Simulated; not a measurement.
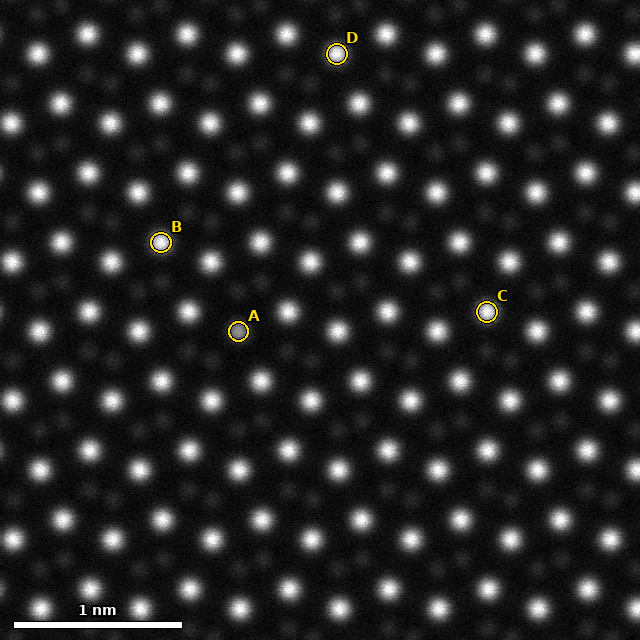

HAADF-like image of CeSi (Pnma, No. 62) along [010]. Simulated incoherent Z contrast: every atom adds Z^1.7 spread by a probe of 0.91 Å full width; channelling and multiple scattering are left out. The probe carries 25 % of its weight in a tail 2.5 times as wide. The display is stretched by a gamma of 0.8; percentages refer to the linear signal. Shot noise and a slight drift were added.

The sample is 2 repeats (7.9 Å) thick. One point defect was put into the perfect crystal, without relaxing the atoms around it. Brightness is counted from the darkest point of the image. Host structure: a calculation's starting geometry.

### Which ringed column holds the defect, and does it scatter more or less than its equals?

A; it scatters less. The column holds 2 atoms (Ce) through the sample, and one Ce atom is missing, so its peak drops to about 50 % of that of its equals.

Cost: the calculation behind this (8 atoms in its input) needed 3.8 min of wall time on 2 threads (processor not recorded). The program was a development build.
